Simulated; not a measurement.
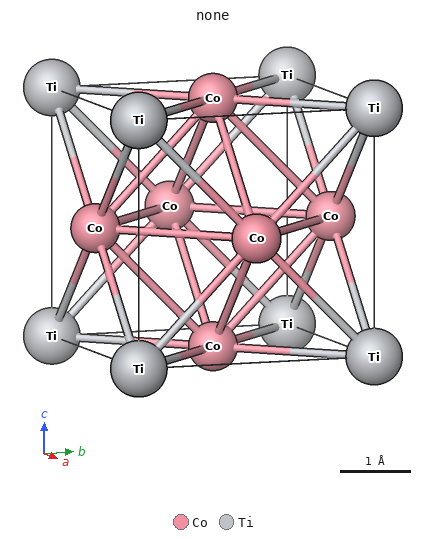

Crystalline TiCo$_{3}$ (set up in Pm-3m), relaxed (cell and atoms) with several dispersion corrections. The picture shows the result with none. A ball-and-stick model of the cell of the calculation, seen slightly off an axis.

Computed with an electronic-structure code: PBE, built-in PAW. Settings: plane-wave cutoff 420 eV; k-point mesh 8 × 8 × 8; occupations fermi-dirac; smearing width 0.05 eV; collinear spin; cell and atoms relaxed; force threshold 0.01 eV/Å.

```tsv
dispersion correction	volume (Å³/atom)	a (Å)
none	11.707	3.604
D3(BJ)	?	?
D4	11.416	3.574
D3(BJ)-ATM	11.372	3.570
```

Question: One row is withheld. What does the calculation give there?

Answer: With D3(BJ) the volume is the smallest of the series, below D3(BJ)-ATM (11.372). The calculation gives 11.286 Å³/atom (a = 3.561 Å). In order of volume: D3(BJ) < D3(BJ)-ATM < D4 < none; the spread is 3.7 %.

Whether another phase lies lower wasn't checked.

Limits of the set-up: only the magnetic order of this start and cell was tried (total moment 2.6 μB per cell).

Timing: 4 timed runs behind this (inputs of 4 atoms) needed 18 to 31 s of wall time each, on 2 threads of Arm Neoverse V2. For example: PBE+D4 cell relaxation, 18 s; PBE+D3(BJ) cell relaxation, 18 s; PBE cell relaxation, 31 s. This isn't a like-for-like benchmark. The hosts were shared with other jobs. The program was a development build.
